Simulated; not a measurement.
# Geometry relaxation of Zr₉CrO₂₀ (charge +1) (part 4 of 5)

Zr₉CrO₂₀ (defect cell, 30 atoms in the cell, total charge +1); DFT, PBE, plane waves, PAW, spin-polarised; cutoff 50 eV, 2×2×2 k-mesh, Gaussian smearing of 0.01 eV, collinear spins. The structure derives from a Materials Project entry. Some settings of this run were made unusual or wrong on purpose.

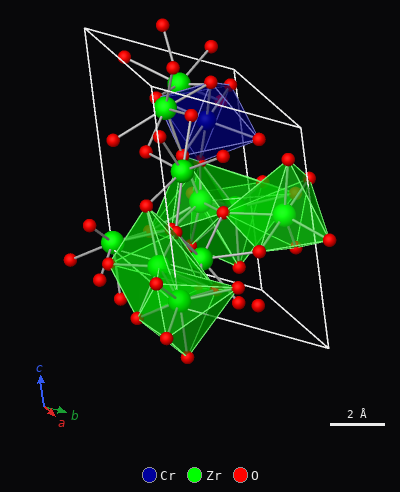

**Figure 1.** The geometry at step 11 of the log (polyhedral view of the cell of the calculation, seen slightly off an axis; polyhedra are completed across the faces of the cell).

Trajectory as extended XYZ, continued:
```
30
Lattice="-6.0468 -2.0156 5.3802 -2.0156 6.0468 -5.3802 2.0156 -6.0468 -5.3802" Properties=species:S:1:pos:R:3:forces:R:3 step=7 energy=-48384.29993
Cr   -2.0156   -2.0156   -5.3802    0.0000   0.0000   0.0000
Zr   -0.0487   -0.1063    0.2136   -0.6933  -0.9937  -1.2030
Zr   -2.1219    2.0643   -5.5938   -0.9937   0.6933   1.2030
Zr   -3.9825   -3.9249    0.2136    0.6933   0.9937  -1.2030
Zr   -3.9249   -0.0487   -0.2136    0.9937  -0.6933   1.2030
Zr   -4.1612   -2.1674    3.1307    0.5447  -0.2024   0.6832
Zr   -2.1674    0.1300   -3.1307   -0.2024  -0.5447  -0.6832
Zr   -1.8638   -4.1612   -3.1307    0.2024   0.5447  -0.6832
Zr    0.1300   -1.8638   -7.6298   -0.5447   0.2024   0.6832
Zr   -6.0468    0.0000   -2.6901    0.0000   0.0000   0.0000
O    -4.0312    4.0312   -2.0970    0.0000   0.0000  -0.5557
O    -0.2666    0.2198   -1.9870    0.1555   1.4568   0.0327
O    -0.0643   -3.1938   -2.2622   -0.6528  -0.6463   0.8039
O    -3.7646   -4.2510   -1.9870   -0.1555  -1.4568   0.0327
O    -3.9669   -0.8374   -2.2622    0.6528   0.6463   0.8039
O    -5.2094    2.0799   -3.1180   -0.6463   0.6528  -0.8039
O    -2.0156   -2.0156   -3.2832    0.0000   0.0000   0.5557
O    -2.2354   -6.3134   -3.3932   -1.4568   0.1555  -0.0327
O    -1.7958    2.2822   -3.3932    1.4568  -0.1555  -0.0327
O    -6.8842   -2.0799   -3.1180    0.6463  -0.6528  -0.8039
O    -4.0447   -1.5732   -5.5225    0.3535   2.4752  -1.2714
O    -1.9142   -0.3097   -0.9719   -0.4213   0.2041  -1.7183
O    -2.1170   -3.7215   -0.9719    0.4213  -0.2041  -1.7183
O     0.0135   -2.4580   -5.5225   -0.3535  -2.4752  -1.2714
O    -6.0468    0.0000   -0.5345    0.0000   0.0000   0.6954
O    -3.7215   -1.9142    0.9719   -0.2041  -0.4213   1.7183
O    -1.5732    0.0135   -5.2379    2.4752  -0.3535   1.2714
O    -2.4580   -4.0447   -5.2379   -2.4752   0.3535   1.2714
O    -2.3253    3.9298   -4.4083    0.2041   0.4213   1.7183
O    -4.0312   -6.0468    0.5345    0.0000   0.0000  -0.6954
30
Lattice="-6.0468 -2.0156 5.3802 -2.0156 6.0468 -5.3802 2.0156 -6.0468 -5.3802" Properties=species:S:1:pos:R:3:forces:R:3 step=8 energy=-48388.10804
Cr   -2.0156   -2.0156   -5.3802    0.0000   0.0000   0.0000
Zr   -0.0298   -0.1197    0.1465   -0.0985  -1.2531  -2.1741
Zr   -2.1353    2.0454   -5.5267   -1.2531   0.0985   2.1741
Zr   -4.0014   -3.9115    0.1465    0.0985   1.2531  -2.1741
Zr   -3.9115   -0.0298   -0.1465    1.2531  -0.0985   2.1741
Zr   -4.1695   -2.1807    3.1946   -0.4975   0.8319   0.8068
Zr   -2.1807    0.1383   -3.1946    0.8319   0.4975  -0.8068
Zr   -1.8505   -4.1695   -3.1946   -0.8319  -0.4975  -0.8068
Zr    0.1383   -1.8505   -7.5658    0.4975  -0.8319   0.8068
Zr   -6.0468    0.0000   -2.6901    0.0000   0.0000   0.0000
O    -4.0312    4.0312   -2.1046    0.0000   0.0000   0.3122
O    -0.2837    0.3500   -2.0300    0.6085   1.1834  -0.5644
O    -0.0844   -3.2210   -2.2046   -0.0151  -0.9005   0.5972
O    -3.7475   -4.3812   -2.0300   -0.6085  -1.1834  -0.5644
O    -3.9468   -0.8102   -2.2046    0.0151   0.9005   0.5972
O    -5.2366    2.1000   -3.1757   -0.9005   0.0151  -0.5972
O    -2.0156   -2.0156   -3.2756    0.0000   0.0000  -0.3122
O    -2.3656   -6.3305   -3.3502   -1.1834   0.6085   0.5644
O    -1.6656    2.2993   -3.3502    1.1834  -0.6085   0.5644
O    -6.8570   -2.1000   -3.1757    0.9005  -0.0151  -0.5972
O    -4.0304   -1.3806   -5.5163    0.5277   1.5512  -1.4693
O    -1.9317   -0.2831   -1.0342   -0.4695   0.1534  -1.4586
O    -2.0995   -3.7481   -1.0342    0.4695  -0.1534  -1.4586
O    -0.0008   -2.6506   -5.5163   -0.5277  -1.5512  -1.4693
O    -6.0468    0.0000   -0.5193    0.0000   0.0000   0.7431
O    -3.7481   -1.9317    1.0342   -0.1534  -0.4695   1.4586
O    -1.3806   -0.0008   -5.2441    1.5512  -0.5277   1.4693
O    -2.6506   -4.0304   -5.2441   -1.5512   0.5277   1.4693
O    -2.2987    3.9473   -4.3460    0.1534   0.4695   1.4586
O    -4.0312   -6.0468    0.5193    0.0000   0.0000  -0.7431
30
Lattice="-6.0468 -2.0156 5.3802 -2.0156 6.0468 -5.3802 2.0156 -6.0468 -5.3802" Properties=species:S:1:pos:R:3:forces:R:3 step=9 energy=-48391.55611
Cr   -2.0156   -2.0156   -5.3802    0.0000   0.0000   0.0000
Zr   -0.0017   -0.1421   -0.0008    0.4245   0.1264  -1.4523
Zr   -2.1577    2.0173   -5.3794    0.1264  -0.4245   1.4523
Zr   -4.0295   -3.8891   -0.0008   -0.4245  -0.1264  -1.4523
Zr   -3.8891   -0.0017    0.0008   -0.1264   0.4245   1.4523
Zr   -4.1804   -2.1895    3.2616   -0.6463   1.0679   0.6672
Zr   -2.1895    0.1492   -3.2616    1.0679   0.6463  -0.6672
Zr   -1.8417   -4.1804   -3.2616   -1.0679  -0.6463  -0.6672
Zr    0.1492   -1.8417   -7.4988    0.6463  -1.0679   0.6672
Zr   -6.0468    0.0000   -2.6901    0.0000   0.0000   0.0000
O    -4.0312    4.0312   -2.1001    0.0000   0.0000  -0.8435
O    -0.2819    0.5081   -2.1329   -0.0183   0.7571  -0.3322
O    -0.1013   -3.3184   -2.0959    0.4566  -1.0062   0.2735
O    -3.7493   -4.5393   -2.1329    0.0183  -0.7571  -0.3322
O    -3.9299   -0.7128   -2.0959   -0.4566   1.0062   0.2735
O    -5.3340    2.1169   -3.2843   -1.0062  -0.4566  -0.2735
O    -2.0156   -2.0156   -3.2801    0.0000   0.0000   0.8435
O    -2.5237   -6.3287   -3.2473   -0.7571  -0.0183   0.3322
O    -1.5075    2.2975   -3.2473    0.7571   0.0183   0.3322
O    -6.7596   -2.1169   -3.2843    1.0062   0.4566  -0.2735
O    -4.0055   -1.1899   -5.5353    0.9218  -1.4011  -1.0287
O    -1.9786   -0.2683   -1.1109    0.6282   0.4434  -0.9928
O    -2.0526   -3.7629   -1.1109   -0.6282  -0.4434  -0.9928
O    -0.0257   -2.8413   -5.5353   -0.9218   1.4011  -1.0287
O    -6.0468    0.0000   -0.4926    0.0000   0.0000  -0.1256
O    -3.7629   -1.9786    1.1109   -0.4434   0.6282   0.9928
O    -1.1899   -0.0257   -5.2251   -1.4011  -0.9218   1.0287
O    -2.8413   -4.0055   -5.2251    1.4011   0.9218   1.0287
O    -2.2839    3.9942   -4.2693    0.4434  -0.6282   0.9928
O    -4.0312   -6.0468    0.4926    0.0000   0.0000   0.1256
30
Lattice="-6.0468 -2.0156 5.3802 -2.0156 6.0468 -5.3802 2.0156 -6.0468 -5.3802" Properties=species:S:1:pos:R:3:forces:R:3 step=10 energy=-48393.51332
Cr   -2.0156   -2.0156   -5.3802    0.0000   0.0000   0.0000
Zr    0.0056   -0.1473   -0.1033    0.2779   0.5923  -0.1964
Zr   -2.1629    2.0100   -5.2769    0.5923  -0.2779   0.1964
Zr   -4.0368   -3.8839   -0.1033   -0.2779  -0.5923  -0.1964
Zr   -3.8839    0.0056    0.1033   -0.5923   0.2779   0.1964
Zr   -4.2024   -2.1446    3.3228    0.1416  -0.4445   0.2954
Zr   -2.1446    0.1712   -3.3228   -0.4445  -0.1416  -0.2954
Zr   -1.8866   -4.2024   -3.3228    0.4445   0.1416  -0.2954
Zr    0.1712   -1.8866   -7.4376   -0.1416   0.4445   0.2954
Zr   -6.0468    0.0000   -2.6901    0.0000   0.0000   0.0000
O    -4.0312    4.0312   -2.1162    0.0000   0.0000   0.1130
O    -0.2775    0.6970   -2.1799   -0.2978   1.9084  -0.3563
O    -0.1239   -3.4933   -2.0523    0.4842  -0.3046   0.7040
O    -3.7537   -4.7282   -2.1799    0.2978  -1.9084  -0.3563
O    -3.9073   -0.5379   -2.0523   -0.4842   0.3046   0.7040
O    -5.5089    2.1395   -3.3279   -0.3046  -0.4842  -0.7040
O    -2.0156   -2.0156   -3.2640    0.0000   0.0000  -0.1130
O    -2.7126   -6.3243   -3.2003   -1.9084  -0.2978   0.3563
O    -1.3186    2.2931   -3.2003    1.9084   0.2978   0.3563
O    -6.5847   -2.1395   -3.3279    0.3046   0.4842  -0.7040
O    -3.9893   -1.1960   -5.4691    0.2067  -0.6545  -0.2042
O    -2.0013   -0.1291   -1.1590    0.3839  -0.6713   0.4787
O    -2.0299   -3.9021   -1.1590   -0.3839   0.6713   0.4787
O    -0.0419   -2.8352   -5.4691   -0.2067   0.6545  -0.2042
O    -6.0468    0.0000   -0.4872    0.0000   0.0000  -0.0190
O    -3.9021   -2.0013    1.1590    0.6713   0.3839  -0.4787
O    -1.1960   -0.0419   -5.2913   -0.6545  -0.2067   0.2042
O    -2.8352   -3.9893   -5.2913    0.6545   0.2067   0.2042
O    -2.1447    4.0169   -4.2212   -0.6713  -0.3839  -0.4787
O    -4.0312   -6.0468    0.4872    0.0000   0.0000   0.0190
30
Lattice="-6.0468 -2.0156 5.3802 -2.0156 6.0468 -5.3802 2.0156 -6.0468 -5.3802" Properties=species:S:1:pos:R:3:forces:R:3 step=11 energy=-48393.56410
Cr   -2.0156   -2.0156   -5.3802    0.0000   0.0000   0.0000
Zr    0.0221   -0.1411   -0.1746   -0.0419   0.9712   0.6566
Zr   -2.1567    1.9935   -5.2056    0.9712   0.0419  -0.6566
Zr   -4.0533   -3.8901   -0.1746    0.0419  -0.9712   0.6566
Zr   -3.8901    0.0221    0.1746   -0.9712  -0.0419  -0.6566
Zr   -4.2224   -2.1268    3.3077    0.8240  -0.2971  -0.7729
Zr   -2.1268    0.1912   -3.3077   -0.2971  -0.8240   0.7729
Zr   -1.9044   -4.2224   -3.3077    0.2971   0.8240   0.7729
Zr    0.1912   -1.9044   -7.4528   -0.8240   0.2971  -0.7729
Zr   -6.0468    0.0000   -2.6901    0.0000   0.0000   0.0000
O    -4.0312    4.0312   -2.1217    0.0000   0.0000   0.3773
O    -0.2739    0.8898   -2.1912   -1.3086  -4.3149   2.7389
O    -0.1181   -3.5698   -1.9993    0.7556  -0.3251   0.4310
O    -3.7573   -4.9210   -2.1912    1.3086   4.3149   2.7389
O    -3.9131   -0.4614   -1.9993   -0.7556   0.3251   0.4310
O    -5.5854    2.1337   -3.3809   -0.3251  -0.7556  -0.4310
O    -2.0156   -2.0156   -3.2585    0.0000   0.0000  -0.3773
O    -2.9054   -6.3207   -3.1890    4.3149  -1.3086  -2.7389
O    -1.1258    2.2895   -3.1890   -4.3149   1.3086  -2.7389
O    -6.5082   -2.1337   -3.3809    0.3251   0.7556  -0.4310
O    -3.9734   -1.2069   -5.4787   -0.7585   0.3491  -0.0140
O    -2.0164   -0.1740   -1.1508    0.6684   0.1575   0.2903
O    -2.0148   -3.8572   -1.1508   -0.6684  -0.1575   0.2903
O    -0.0578   -2.8243   -5.4787    0.7585  -0.3491  -0.0140
O    -6.0468    0.0000   -0.4853    0.0000   0.0000   1.0982
O    -3.8572   -2.0164    1.1508   -0.1575   0.6684  -0.2903
O    -1.2069   -0.0578   -5.2817    0.3491   0.7585   0.0140
O    -2.8243   -3.9734   -5.2817   -0.3491  -0.7585   0.0140
O    -2.1896    4.0320   -4.2294    0.1575  -0.6684  -0.2903
O    -4.0312   -6.0468    0.4853    0.0000   0.0000  -1.0982
30
Lattice="-6.0468 -2.0156 5.3802 -2.0156 6.0468 -5.3802 2.0156 -6.0468 -5.3802" Properties=species:S:1:pos:R:3:forces:R:3 step=12 energy=-48394.42070
Cr   -2.0156   -2.0156   -5.3802    0.0000   0.0000   0.0000
Zr    0.0566   -0.1356   -0.1601   -0.3057  -0.2034  -0.1114
Zr   -2.1512    1.9590   -5.2201   -0.2034   0.3057   0.1114
Zr   -4.0878   -3.8956   -0.1601    0.3057   0.2034  -0.1114
Zr   -3.8956    0.0566    0.1601    0.2034  -0.3057   0.1114
Zr   -4.2091   -2.1654    3.2591   -0.4788   0.1312  -0.3355
Zr   -2.1654    0.1779   -3.2591    0.1312   0.4788   0.3355
Zr   -1.8658   -4.2091   -3.2591   -0.1312  -0.4788   0.3355
Zr    0.1779   -1.8658   -7.5013    0.4788  -0.1312  -0.3355
Zr   -6.0468    0.0000   -2.6901    0.0000   0.0000   0.0000
O    -4.0312    4.0312   -2.1187    0.0000   0.0000   0.5400
O    -0.2879    0.7958   -2.1760    0.5927   0.6512  -0.4883
O    -0.0895   -3.5640   -1.9732    0.5196   0.0337  -0.1437
O    -3.7433   -4.8270   -2.1760   -0.5927  -0.6512  -0.4883
O    -3.9417   -0.4672   -1.9732   -0.5196  -0.0337  -0.1437
O    -5.5796    2.1051   -3.4070    0.0337  -0.5196   0.1437
O    -2.0156   -2.0156   -3.2615    0.0000   0.0000  -0.5400
O    -2.8114   -6.3347   -3.2042   -0.6512   0.5927   0.4883
O    -1.2198    2.3035   -3.2042    0.6512  -0.5927   0.4883
O    -6.5140   -2.1051   -3.4070   -0.0337   0.5196   0.1437
O    -3.9632   -1.1805   -5.5553    0.0143  -0.0430  -0.2367
O    -1.9930   -0.1741   -1.1011   -0.2300   0.0896  -0.5411
O    -2.0382   -3.8571   -1.1011    0.2300  -0.0896  -0.5411
O    -0.0680   -2.8506   -5.5553   -0.0143   0.0430  -0.2367
O    -6.0468    0.0000   -0.4699    0.0000   0.0000  -0.5072
O    -3.8571   -1.9930    1.1011   -0.0896  -0.2300   0.5411
O    -1.1805   -0.0680   -5.2051   -0.0430  -0.0143   0.2367
O    -2.8506   -3.9632   -5.2051    0.0430   0.0143   0.2367
O    -2.1897    4.0086   -4.2791    0.0896   0.2300   0.5411
O    -4.0312   -6.0468    0.4699    0.0000   0.0000   0.5072
30
Lattice="-6.0468 -2.0156 5.3802 -2.0156 6.0468 -5.3802 2.0156 -6.0468 -5.3802" Properties=species:S:1:pos:R:3:forces:R:3 step=13 energy=-48394.52105
Cr   -2.0156   -2.0156   -5.3802    0.0000   0.0000   0.0000
Zr    0.0326   -0.1294   -0.1673    0.3363  -0.0537  -0.1686
Zr   -2.1450    1.9830   -5.2129   -0.0537  -0.3363   0.1686
Zr   -4.0638   -3.9018   -0.1673   -0.3363   0.0537  -0.1686
Zr   -3.9018    0.0326    0.1673    0.0537   0.3363   0.1686
Zr   -4.2186   -2.1834    3.2505   -0.3639   0.1213   0.2186
Zr   -2.1834    0.1874   -3.2505    0.1213   0.3639  -0.2186
Zr   -1.8478   -4.2186   -3.2505   -0.1213  -0.3639  -0.2186
Zr    0.1874   -1.8478   -7.5099    0.3639  -0.1213   0.2186
Zr   -6.0468    0.0000   -2.6901    0.0000   0.0000   0.0000
O    -4.0312    4.0312   -2.1077    0.0000   0.0000  -0.1716
O    -0.2824    0.7975   -2.1900    0.2489   0.3449  -0.2955
O    -0.0663   -3.5518   -1.9701   -0.0812  -0.0192   0.0159
O    -3.7488   -4.8287   -2.1900   -0.2489  -0.3449  -0.2955
O    -3.9649   -0.4794   -1.9701    0.0812   0.0192   0.0159
O    -5.5674    2.0819   -3.4101   -0.0192   0.0812  -0.0159
O    -2.0156   -2.0156   -3.2725    0.0000   0.0000   0.1716
O    -2.8131   -6.3292   -3.1902   -0.3449   0.2489   0.2955
O    -1.2181    2.2980   -3.1902    0.3449  -0.2489   0.2955
O    -6.5262   -2.0819   -3.4101    0.0192  -0.0812  -0.0159
O    -3.9726   -1.1929   -5.5716    0.2577  -0.0506  -0.0667
O    -2.0124   -0.1676   -1.1120   -0.0564  -0.0809   0.4280
O    -2.0188   -3.8636   -1.1120    0.0564   0.0809   0.4280
O    -0.0586   -2.8383   -5.5716   -0.2577   0.0506  -0.0667
O    -6.0468    0.0000   -0.4795    0.0000   0.0000  -0.3047
O    -3.8636   -2.0124    1.1120    0.0809  -0.0564  -0.4280
O    -1.1929   -0.0586   -5.1888   -0.0506  -0.2577   0.0667
O    -2.8383   -3.9726   -5.1888    0.0506   0.2577   0.0667
O    -2.1832    4.0280   -4.2682   -0.0809   0.0564  -0.4280
O    -4.0312   -6.0468    0.4795    0.0000   0.0000   0.3047
30
Lattice="-6.0468 -2.0156 5.3802 -2.0156 6.0468 -5.3802 2.0156 -6.0468 -5.3802" Properties=species:S:1:pos:R:3:forces:R:3 step=14 energy=-48394.58942
Cr   -2.0156   -2.0156   -5.3802    0.0000   0.0000   0.0000
Zr    0.0539   -0.1230   -0.1869    0.2290  -0.1494  -0.0796
Zr   -2.1385    1.9617   -5.1933   -0.1494  -0.2290   0.0796
Zr   -4.0851   -3.9082   -0.1869   -0.2290   0.1494  -0.0796
Zr   -3.9082    0.0539    0.1869    0.1494   0.2290   0.0796
Zr   -4.2268   -2.1971    3.2107   -0.0559   0.0160   0.1395
Zr   -2.1971    0.1956   -3.2107    0.0160   0.0559  -0.1395
Zr   -1.8341   -4.2268   -3.2107   -0.0160  -0.0559  -0.1395
Zr    0.1956   -1.8341   -7.5497    0.0559  -0.0160   0.1395
Zr   -6.0468    0.0000   -2.6901    0.0000   0.0000   0.0000
O    -4.0312    4.0312   -2.1041    0.0000   0.0000  -0.1180
O    -0.2709    0.7997   -2.2007    0.0434   0.2355  -0.0378
O    -0.0511   -3.5632   -1.9424   -0.0237   0.0162  -0.0352
O    -3.7603   -4.8309   -2.2007   -0.0434  -0.2355  -0.0378
O    -3.9801   -0.4680   -1.9424    0.0237  -0.0162  -0.0352
O    -5.5788    2.0667   -3.4378    0.0162   0.0237   0.0352
O    -2.0156   -2.0156   -3.2761    0.0000   0.0000   0.1180
O    -2.8153   -6.3177   -3.1795   -0.2355   0.0434   0.0378
O    -1.2159    2.2865   -3.1795    0.2355  -0.0434   0.0378
O    -6.5148   -2.0667   -3.4378   -0.0162  -0.0237   0.0352
O    -3.9557   -1.1807   -5.6334   -0.0194   0.0941   0.0724
O    -2.0141   -0.1687   -1.0779   -0.0996  -0.0642   0.1486
O    -2.0171   -3.8625   -1.0779    0.0996   0.0642   0.1486
O    -0.0755   -2.8505   -5.6334    0.0194  -0.0941   0.0724
O    -6.0468    0.0000   -0.4849    0.0000   0.0000  -0.1257
O    -3.8625   -2.0141    1.0779    0.0642  -0.0996  -0.1486
O    -1.1807   -0.0755   -5.1270    0.0941   0.0194  -0.0724
O    -2.8505   -3.9557   -5.1270   -0.0941  -0.0194  -0.0724
O    -2.1843    4.0297   -4.3024   -0.0642   0.0996  -0.1486
O    -4.0312   -6.0468    0.4849    0.0000   0.0000   0.1257
30
Lattice="-6.0468 -2.0156 5.3802 -2.0156 6.0468 -5.3802 2.0156 -6.0468 -5.3802" Properties=species:S:1:pos:R:3:forces:R:3 step=15 energy=-48394.60202
Cr   -2.0156   -2.0156   -5.3802    0.0000   0.0000   0.0000
Zr    0.0626   -0.1261   -0.1869    0.0224  -0.0292  -0.0256
Zr   -2.1417    1.9530   -5.1933   -0.0292  -0.0224   0.0256
Zr   -4.0938   -3.9051   -0.1869   -0.0224   0.0292  -0.0256
Zr   -3.9051    0.0626    0.1869    0.0292   0.0224   0.0256
Zr   -4.2268   -2.1890    3.2112   -0.0059   0.0027   0.0041
Zr   -2.1890    0.1956   -3.2112    0.0027   0.0059  -0.0041
Zr   -1.8422   -4.2268   -3.2112   -0.0027  -0.0059  -0.0041
Zr    0.1956   -1.8422   -7.5493    0.0059  -0.0027   0.0041
Zr   -6.0468    0.0000   -2.6901    0.0000   0.0000   0.0000
O    -4.0312    4.0312   -2.1053    0.0000   0.0000  -0.0373
O    -0.2693    0.8105   -2.1939   -0.0195  -0.0106   0.0093
O    -0.0540   -3.5700   -1.9438   -0.0177  -0.0025   0.0620
O    -3.7619   -4.8417   -2.1939    0.0195   0.0106   0.0093
O    -3.9772   -0.4612   -1.9438    0.0177   0.0025   0.0620
O    -5.5856    2.0696   -3.4364   -0.0025   0.0177  -0.0620
O    -2.0156   -2.0156   -3.2749    0.0000   0.0000   0.0373
O    -2.8261   -6.3161   -3.1863    0.0106  -0.0195  -0.0093
O    -1.2051    2.2849   -3.1863   -0.0106   0.0195  -0.0093
O    -6.5080   -2.0696   -3.4364    0.0025  -0.0177  -0.0620
O    -3.9529   -1.1702   -5.6324   -0.0509  -0.0370   0.0150
O    -2.0107   -0.1727   -1.0758   -0.0279  -0.0274  -0.0038
O    -2.0205   -3.8585   -1.0758    0.0279   0.0274  -0.0038
O    -0.0783   -2.8610   -5.6324    0.0509   0.0370   0.0150
O    -6.0468    0.0000   -0.4860    0.0000   0.0000   0.1008
O    -3.8585   -2.0107    1.0758    0.0274  -0.0279   0.0038
O    -1.1702   -0.0783   -5.1280   -0.0370   0.0509  -0.0150
O    -2.8610   -3.9529   -5.1280    0.0370  -0.0509  -0.0150
O    -2.1883    4.0263   -4.3044   -0.0274   0.0279   0.0038
O    -4.0312   -6.0468    0.4860    0.0000   0.0000  -0.1008
```

Cost: the run behind this (30 atoms in its input) took 50 s of wall time on 4 threads of Arm Neoverse V1, with a peak memory of 0.49 GiB. Launch command: `dft run input.yaml --threads 4 --pin off --max-ram 10240MiB --backend cpu --events-out ev --progress --plain --runs-dir out`. The host was shared, so the time is rough. The program was a development build.
